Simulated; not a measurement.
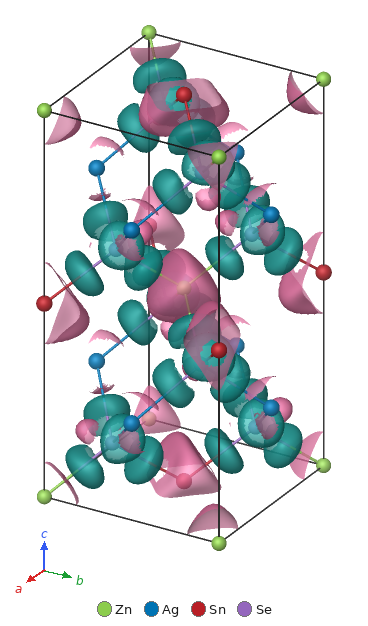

Figure. ZnAg2SnSe4. Density of the crystal less the sum of free-atom densities: teal surfaces at +0.03 and pink ones at −0.03 e/Å³, in the conventional cell seen at an oblique angle (the regions close to the nuclei are left out). Cores are masked to 0.8 Å (Zn), 0.9 Å (Ag), 0.9 Å (Sn) and 0.8 Å (Se).

Space group I-42m. The cell comes from a database of computed structures, not from a measurement.

Computed with DFT PBE, scalar-relativistic, plane waves, PAW.

Core electrons are frozen (PAW), so the fields are smoothed inside the atomic spheres.

```xyz
16
Lattice="0.0000 -5.9165 0.0000 5.9165 0.0000 0.0000 0.0000 0.0000 12.5395" Properties=species:S:1:pos:R:3 pbc="T T T"
Zn    0.0000    0.0000    0.0000
Zn    2.9582   -2.9582    6.2698
Ag    0.0000   -2.9582    3.1349
Ag    2.9582    0.0000    9.4046
Ag    2.9582    0.0000    3.1349
Ag    0.0000   -2.9582    9.4046
Sn    2.9582   -2.9582    0.0000
Sn    0.0000    0.0000    6.2698
Se    4.3983   -4.3983    4.7752
Se    1.4401   -1.4401   11.0451
Se    1.5182   -1.5182    4.7752
Se    4.4764   -4.4764   11.0451
Se    1.4401   -4.4764    1.4945
Se    4.3983   -1.5182    7.7642
Se    4.4764   -1.4401    1.4945
Se    1.5182   -4.3983    7.7642
```

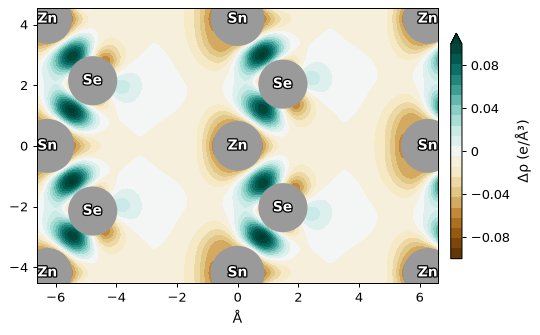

Also shown: a map on the (110) plane of the conventional cell, with grey discs over the atomic cores.

Q: Read the map: where is density gained and where lost?

A: Se–Zn (2.53 Å): Δρ is +0.08 e/Å³ at the midpoint, with a peak of 0.1 e/Å³ 1.0 Å from Se: a build-up of bond charge. Se–Sn (2.62 Å): Δρ is +0.1 e/Å³ at the midpoint, where it peaks: bond charge of a polar bond. Ag–Se (2.66 Å): Δρ is +0.05 e/Å³ at the midpoint (this contact isn't in the plane drawn). Over the whole cell, outside the masked cores, the largest gain, 0.1 e/Å³, lies 1.2 Å from a selenium nucleus and 1.4 Å from a tin one, and the largest loss lies at the edge of the masked cores of Zn, Sn and Se. In all about 0.19 e an atom is rearranged against the free atoms. Bader charges: Zn +0.74, Ag +0.27, Sn +1.15 and Se −0.61 e.

The run behind this (8 atoms in its input) took 72 s of wall time on 2 threads of Arm Neoverse V1. Launch command: `dft run input.yaml --threads 2 --pin off --max-ram 4096MiB --backend cpu --events-out ev --progress --plain --runs-dir out`. The host was shared with other jobs. The program was a development build.
